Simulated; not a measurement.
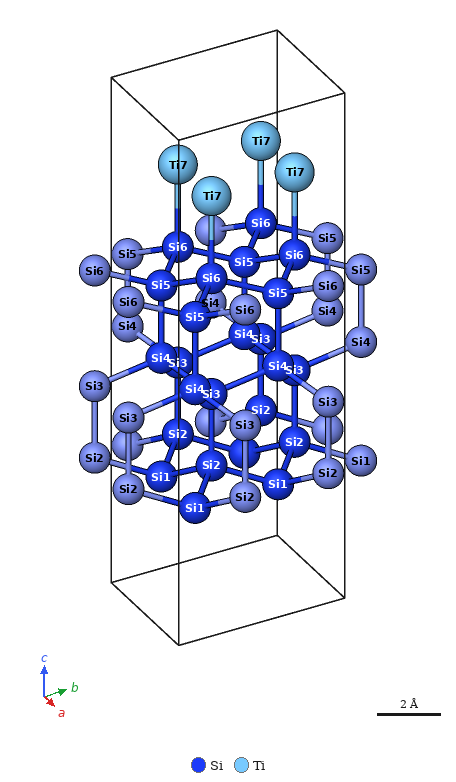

Figure 1. The input geometry (ball-and-stick view of the 2 × 2 repeat of the cell, with the vacuum cut short, seen slightly off an axis; neighbours outside the cell are drawn fainter; atoms are numbered from 1 in the order of the input). An atom can appear more than once, as a periodic image.

## TiSi6: geometry relaxation (part 1 of 3)

TiSi6 (slab, 7 atoms in the cell), computed with DFT PBEsol, scalar-relativistic, plane waves, PAW, spin-polarised.

The structure derives from a Materials Project entry. The input holds or restrains some coordinates. It belongs to a series of runs on one base structure; here: Ti put at a top Si site. Figures and captions count atoms from 1; the log counts them from 0 in places.

## Input file
```yaml
crystal:
  lattice:
    - [3.824888353, 0.0, 0.0]
    - [-1.9124441765, 3.3124504803, 0.0]
    - [0.0, 0.0, 26.1211317404]
  atoms:
    - { symbol: Si, position: [0.6666666667, 0.3333333333, 0.3254070339] }
    - { symbol: Si, position: [0.3333333333, 0.6666666667, 0.3559122529] }
    - { symbol: Si, position: [0.3333333333, 0.6666666667, 0.44646421] }
    - { symbol: Si, position: [0.6666666667, 0.3333333333, 0.4756407795] }
    - { symbol: Si, position: [0.6666666667, 0.3333333333, 0.5672640833] }
    - { symbol: Si, position: [0.3333333333, 0.6666666667, 0.5929366605] }
    - { symbol: Ti, position: [0.3333333333, 0.6666666667, 0.6970669114], spin: 2.0 }
basis:
  ecutwfc: 420
kpoints:
  mp_grid: { grid: [9, 9, 1] }
hamiltonian:
  xc: pbesol
scf:
  occupations: { method: gaussian, width: 0.05 }
output:
  forces: true
  eigenvalues: true
  populations: true
  write_density: true
  write_potential: true
  elf: true
  volumetric_format: npy
magnetization:
  spin_polarized: true
relax:
  adjacent_minimum: "off"
  f_tol: 0.03
  max_steps: 70
  constraints: [{ sites: [0, 1, 2] }]
efield:
  axis: 3
  dipole_correction: true
  ramp_width: 0.04
```

Launched with:
```bash
dft run input.yaml --threads 1 --pin off --max-ram 2560MiB --backend cpu --events-out ev --progress --plain --runs-dir out
```

## What the program printed
```
Engine: dft, x86_64-unknown-linux-gnu
Pseudopotentials: kind: paw
Pseudopotential: Si, paw, valence charge 4, recommended cutoff 420 eV (normal), Si.paw
Pseudopotential: Ti, paw, valence charge 12, recommended cutoff 420 eV (normal), Ti.paw
Functional definition: PBEsol
  exchange = pbesol_x
  correlation = pbesol_c
Crystal: 7 atoms, lattice volume = 330.948 Å³
Basis set: ecut = 420 eV, 6459 PW (Γ), exchange–correlation on 54×54×360 points (8 copies of the dense FFT grid, shifted against one another)
Bands: 26, of which v1, the nominal top of the filled ones, is band 18 counted from 1 (17 counted from 0)
Symmetry: 6 space group operations
k-points: 12 of 81 (time reversal used)
Non-local potential: Si, projectors of the file, l = 0: 2, l = 1: 2, l = 2: 2
Non-local potential: Ti, projectors of the file, l = 0: 3, l = 1: 2, l = 2: 3, l = 3: 1
PAW form: soft (Blöchl's): semilocal exchange-correlation on the pseudo side does not see the compensation charge
PAW frozen core: Si, regenerated for the run's functional, and the local potential with it (the file was generated under x = pbe(κ = 0.804, μ = 0.2195149727645171), c = pbe(β = 0.06672455060314922))
PAW frozen core: Ti, regenerated for the run's functional, and the local potential with it (the file was generated under x = pbe(κ = 0.804, μ = 0.2195149727645171), c = pbe(β = 0.06672455060314922))
PAW one-centre angular grid: Si, 110 points (default); XC on 64 Gauss nodes
PAW one-centre angular grid: Ti, 590 points (default); XC on 64 Gauss nodes
Initial density: superposition of atomic densities (neutral atoms: chi_scale 0, normalization atom)
Starting moments: Σ|m| = 2 μB on 1 of 7 sites
Initial wavefunctions: pseudopotential atomic-orbital guess
Functional: x = pbesol(κ = 0.804, μ = 0.12345679012345678), c = pbesol(β = 0.046)
SCF iter   1: F=—  HF=-6199.581089 eV  |F-HF|=—  |Δ(HF+E_count)|=         —  Δρ=1.89e-2 (↑1.89e-2 ↓1.48e-2)  dr2=3.00e1  dr2_m=1.14e-1  M=1.913 μB ∫|m|=1.975 μB  β_m=1.00  ethr=3.10e-3  p=0.000 e·Å  D=2.83e-7 V/Å  ΔV_dip=-0.00 eV  dr2_dipole=1.68e1  V_vac-E_F(+/−)=6.11/6.11 eV  ⟨swp⟩=9.0  Hψ=4022  notcnv=0
Mixer restart at iter 1: flushing history
efield: sawtooth ramp at fractional position 0.9912 (placed from the atoms, in the widest stretch of the axis that holds none; the zero of the levels goes with the place), width 0.0400; the density the first Hamiltonian is built on has a dipole p = 0.000 e·Å; the dipole correction subtracts the counter field D = 2.83e-7 V/Å, which shifts the + side's vacuum level by -0.00 eV against the − side's; the planar-averaged density in the ramp window peaks in size at 1.2e-6 e/Å³
preconditioner: auto → LDOS  [metal: Δε(μ)=0.009 eV  Ē_g=6.500 eV  σ=0.050 eV  W_gap=0.10  n_scr=14 (ndim 8)  ℏωp=10.8 eV  f_vac=0.453  D(μ)=4.82/eV (n_scr^D=12)]
spin=Collinear: LDOS preconditioning applied to the charge; magnetization (m = ρ↑ − ρ↓) channel mixes plain (no charge-response kernel on spin).
SCF iter   2: F=—  HF=-6198.694166 eV  |F-HF|=—  |Δ(HF+E_count)|=   8.87e-1  Δρ=1.18e-2 (↑1.06e-2 ↓1.18e-2)  dr2=1.31e1  dr2_m=4.40e-3  M=1.970 μB ∫|m|=2.186 μB  β_m=0.52  ethr=3.10e-3  p=0.039 e·Å  D=2.14e-2 V/Å  ΔV_dip=-0.56 eV  dr2_dipole=6.61e0  V_vac-E_F(+/−)=5.38/5.93 eV  ⟨swp⟩=2.1  Hψ=965  notcnv=0  defer=32
density mixer auto → msr1: a metal under ldos (density of states about μ 1.32 of a free-electron gas's, 14 screened modes)
SCF iter   3: F=—  HF=-6197.992166 eV  |F-HF|=—  |Δ(HF+E_count)|=   7.02e-1  Δρ=7.90e-3 (↑7.90e-3 ↓6.96e-3)  dr2=2.34e0  dr2_m=1.44e-1  M=2.205 μB ∫|m|=2.703 μB  β_m=0.74  ethr=3.10e-3  p=0.119 e·Å  D=6.52e-2 V/Å  ΔV_dip=-1.70 eV  dr2_dipole=1.83e0  V_vac-E_F(+/−)=3.69/5.39 eV  ⟨swp⟩=3.8  Hψ=1287  notcnv=0  defer=50
SCF iter   4: F=—  HF=-6198.057855 eV  |F-HF|=—  |Δ(HF+E_count)|=   6.57e-2  Δρ=3.04e-3 (↑2.71e-3 ↓3.04e-3)  dr2=3.48e-1  dr2_m=1.98e-2  M=2.073 μB ∫|m|=2.828 μB  β_m=0.84  ethr=3.10e-3  p=0.081 e·Å  D=4.44e-2 V/Å  ΔV_dip=-1.16 eV  dr2_dipole=1.30e-2  V_vac-E_F(+/−)=4.14/5.30 eV  ⟨swp⟩=2.0  Hψ=892  notcnv=0  defer=37
SCF iter   5: F=—  HF=-6198.078819 eV  |F-HF|=—  |Δ(HF+E_count)|=   2.10e-2  Δρ=2.03e-3 (↑1.75e-3 ↓2.03e-3)  dr2=1.48e-1  dr2_m=8.43e-3  M=1.989 μB ∫|m|=3.136 μB  β_m=0.92  ethr=9.68e-4  p=0.079 e·Å  D=4.32e-2 V/Å  ΔV_dip=-1.13 eV  dr2_dipole=2.03e-2  V_vac-E_F(+/−)=3.98/5.10 eV  ⟨swp⟩=2.0  Hψ=759  notcnv=0  defer=39
SCF iter   6: F=—  HF=-6198.110133 eV  |F-HF|=—  |Δ(HF+E_count)|=         —  Δρ=1.32e-3 (↑1.32e-3 ↓5.75e-4)  dr2=2.42e-2  dr2_m=2.06e-3  M=1.996 μB ∫|m|=3.558 μB  β_m=0.92  ethr=4.11e-4  p=0.079 e·Å  D=4.30e-2 V/Å  ΔV_dip=-1.12 eV  dr2_dipole=6.21e-3  V_vac-E_F(+/−)=3.75/4.87 eV  ⟨swp⟩=2.9  Hψ=1028  notcnv=0  defer=39
SCF iter   7: F=—  HF=-6198.113509 eV  |F-HF|=—  |Δ(HF+E_count)|=   3.38e-3  Δρ=8.49e-4 (↑8.49e-4 ↓6.58e-4)  dr2=1.85e-2  dr2_m=1.31e-3  M=2.002 μB ∫|m|=3.637 μB  β_m=0.77  ethr=6.71e-5  p=0.083 e·Å  D=4.55e-2 V/Å  ΔV_dip=-1.19 eV  dr2_dipole=1.35e-2  V_vac-E_F(+/−)=3.67/4.86 eV  ⟨swp⟩=3.0  Hψ=1288  notcnv=0  defer=52
SCF iter   8: F=—  HF=-6198.112821 eV  |F-HF|=—  |Δ(HF+E_count)|=   6.88e-4  Δρ=3.55e-4 (↑2.96e-4 ↓3.55e-4)  dr2=6.78e-3  dr2_m=2.60e-4  M=2.007 μB ∫|m|=3.636 μB  β_m=0.88  ethr=5.14e-5  p=0.079 e·Å  D=4.30e-2 V/Å  ΔV_dip=-1.12 eV  dr2_dipole=5.57e-3  V_vac-E_F(+/−)=3.68/4.81 eV  ⟨swp⟩=1.7  Hψ=705  notcnv=0  defer=51
SCF iter   9: F=—  HF=-6198.112822 eV  |F-HF|=—  |Δ(HF+E_count)|=   6.46e-7  Δρ=1.04e-4 (↑1.04e-4 ↓7.94e-5)  dr2=9.87e-4  dr2_m=1.28e-5  M=2.009 μB ∫|m|=3.616 μB  β_m=0.76  ethr=1.88e-5  p=0.075 e·Å  D=4.12e-2 V/Å  ΔV_dip=-1.08 eV  dr2_dipole=7.47e-4  V_vac-E_F(+/−)=3.73/4.80 eV  ⟨swp⟩=1.3  Hψ=689  notcnv=0  defer=50
SCF iter  10: F=—  HF=-6198.112787 eV  |F-HF|=—  |Δ(HF+E_count)|=   3.46e-5  Δρ=8.26e-5 (↑8.26e-5 ↓3.18e-5)  dr2=4.53e-4  dr2_m=7.80e-6  M=2.008 μB ∫|m|=3.618 μB  β_m=0.73  ethr=2.74e-6  p=0.074 e·Å  D=4.06e-2 V/Å  ΔV_dip=-1.06 eV  dr2_dipole=3.16e-4  V_vac-E_F(+/−)=3.74/4.80 eV  ⟨swp⟩=2.2  Hψ=847  notcnv=0  defer=50
SCF iter  11: F=—  HF=-6198.112783 eV  |F-HF|=—  |Δ(HF+E_count)|=   4.60e-6  Δρ=3.60e-5 (↑3.60e-5 ↓1.89e-5)  dr2=8.07e-5  dr2_m=1.81e-6  M=2.007 μB ∫|m|=3.618 μB  β_m=0.81  ethr=1.26e-6  p=0.074 e·Å  D=4.04e-2 V/Å  ΔV_dip=-1.05 eV  dr2_dipole=6.28e-5  V_vac-E_F(+/−)=3.75/4.80 eV  ⟨swp⟩=1.0  Hψ=625  notcnv=0  defer=50
SCF iter  12: F=-6198.112780 eV  HF=-6198.112785 eV  |F-HF|=5.08e-6  |Δ(HF+E_count)|=   2.66e-6  Δρ=2.10e-5 (↑2.10e-5 ↓7.97e-6)  dr2=6.28e-6  dr2_m=4.43e-7  M=2.006 μB ∫|m|=3.620 μB  ethr=6.25e-8  p=0.073 e·Å  D=4.01e-2 V/Å  ΔV_dip=-1.05 eV  dr2_dipole=2.25e-8  V_vac-E_F(+/−)=3.75/4.80 eV  ⟨swp⟩=22.0  Hψ=6753  notcnv=0
SCF 1 converged in 12 iterations: F = -6198.112780 eV  dr2 = 6.28e-6
  greatest PAW one-centre occupation: 0.999 electrons in one spin orbital (limit 2), on the Ti atom at site 6 (counted from 0), in its partial waves of l = 0
relax step   1: F+E_penalty+E_count = -6198.11278012 eV  Δ(F+E_penalty+E_count) = +0.000e0 eV  max|allowed force component| = 1.280e0 eV/Å  Δτ_max = 0.0000 Å  (12 SCF iters, dr2 threshold 2.25e-5 eV, accepted)
Initial density: handed on by an earlier stage of this run
Starting moments: Σ|m| = 2 μB on 1 of 7 sites; this step starts from the density that it was given
Initial wavefunctions: those handed on with the density
iter 1 solved again at ethr=2.41e-4 eV; its pass at ethr=3.10e-3 eV (dr2=8.66e-2 eV) is discarded
SCF iter   1: F=—  HF=-6198.214128 eV  |F-HF|=—  |Δ(HF+E_count)|=         —  Δρ=1.76e-3 (↑1.76e-3 ↓1.74e-3)  dr2=7.68e-2  dr2_m=2.38e-3  M=1.987 μB ∫|m|=3.568 μB  β_m=1.00  ethr=2.41e-4  p=0.073 e·Å  D=4.01e-2 V/Å  ΔV_dip=-1.05 eV  dr2_dipole=1.52e-2  V_vac-E_F(+/−)=3.78/4.83 eV  ⟨swp⟩=1.4  Hψ=2717  notcnv=0  defer=46
efield: sawtooth ramp at fractional position 0.9912 (handed on by an earlier solve), width 0.0400; the density the first Hamiltonian is built on has a dipole p = 0.073 e·Å; the dipole correction subtracts the counter field D = 4.01e-2 V/Å, which shifts the + side's vacuum level by -1.05 eV against the − side's; the planar-averaged density in the ramp window peaks in size at 1.5e-6 e/Å³
preconditioner: auto → LDOS  [metal: Δε(μ)=0.037 eV  Ē_g=5.978 eV  σ=0.050 eV  W_gap=0.39  n_scr=14 (ndim 8)  ℏωp=10.8 eV  f_vac=0.462  D(μ)=4.45/eV (n_scr^D=12)]
spin=Collinear: LDOS preconditioning applied to the charge; magnetization (m = ρ↑ − ρ↓) channel mixes plain (no charge-response kernel on spin).
SCF iter   2: F=—  HF=-6198.209102 eV  |F-HF|=—  |Δ(HF+E_count)|=   5.03e-3  Δρ=1.02e-3 (↑9.83e-4 ↓1.02e-3)  dr2=2.99e-2  dr2_m=2.16e-5  M=1.985 μB ∫|m|=3.560 μB  β_m=0.45  ethr=2.13e-4  p=0.073 e·Å  D=4.00e-2 V/Å  ΔV_dip=-1.04 eV  dr2_dipole=5.61e-3  V_vac-E_F(+/−)=3.77/4.81 eV  ⟨swp⟩=1.5  Hψ=652  notcnv=0  defer=47
density mixer auto → msr1: a metal under ldos (density of states about μ 1.23 of a free-electron gas's, 14 screened modes)
SCF iter   3: F=—  HF=-6198.205411 eV  |F-HF|=—  |Δ(HF+E_count)|=   3.69e-3  Δρ=6.69e-4 (↑6.69e-4 ↓6.25e-4)  dr2=1.23e-3  dr2_m=1.08e-3  M=1.990 μB ∫|m|=3.561 μB  β_m=0.72  ethr=8.31e-5  p=0.073 e·Å  D=3.99e-2 V/Å  ΔV_dip=-1.04 eV  dr2_dipole=9.80e-5  V_vac-E_F(+/−)=3.75/4.79 eV  ⟨swp⟩=2.1  Hψ=748  notcnv=0  defer=53
SCF iter   4: F=—  HF=-6198.206576 eV  |F-HF|=—  |Δ(HF+E_count)|=   1.17e-3  Δρ=7.28e-5 (↑7.28e-5 ↓5.66e-5)  dr2=7.89e-5  dr2_m=3.85e-6  M=1.996 μB ∫|m|=3.571 μB  β_m=0.69  ethr=3.42e-6  p=0.074 e·Å  D=4.03e-2 V/Å  ΔV_dip=-1.05 eV  dr2_dipole=6.08e-6  V_vac-E_F(+/−)=3.73/4.78 eV  ⟨swp⟩=2.0  Hψ=1014  notcnv=0  defer=53
SCF iter   5: F=—  HF=-6198.206582 eV  |F-HF|=—  |Δ(HF+E_count)|=   5.58e-6  Δρ=5.61e-5 (↑5.61e-5 ↓2.53e-5)  dr2=1.07e-4  dr2_m=2.10e-6  M=1.996 μB ∫|m|=3.571 μB  β_m=0.84  ethr=2.19e-7  p=0.074 e·Å  D=4.04e-2 V/Å  ΔV_dip=-1.06 eV  dr2_dipole=6.50e-5  V_vac-E_F(+/−)=3.73/4.78 eV  ⟨swp⟩=2.5  Hψ=989  notcnv=0  defer=53
SCF iter   6: F=-6198.206588 eV  HF=-6198.206588 eV  |F-HF|=6.86e-8  |Δ(HF+E_count)|=   6.10e-6  Δρ=1.72e-5 (↑1.72e-5 ↓1.14e-5)  dr2=1.73e-6  dr2_m=4.08e-7  M=1.999 μB ∫|m|=3.574 μB  ethr=2.19e-7  p=0.074 e·Å  D=4.06e-2 V/Å  ΔV_dip=-1.06 eV  dr2_dipole=3.26e-7  V_vac-E_F(+/−)=3.73/4.79 eV  ⟨swp⟩=18.6  Hψ=5978  notcnv=0
SCF 2 converged in 6 iterations: F = -6198.206588 eV  dr2 = 1.73e-6
relax step   2: F+E_penalty+E_count = -6198.20658789 eV  Δ(F+E_penalty+E_count) = -9.381e-2 eV  max|allowed force component| = 5.628e-1 eV/Å  Δτ_max = 0.1357 Å  (6 SCF iters, dr2 threshold 1.00e-4 eV, accepted)
```

Timing: the PBEsol relaxation behind this (7 atoms in its input) took 1.8 min (wall time) on one thread of Intel Xeon Platinum 8488C (Sapphire Rapids), with a peak memory of 0.67 GiB. The host was shared, and the program was a development build.
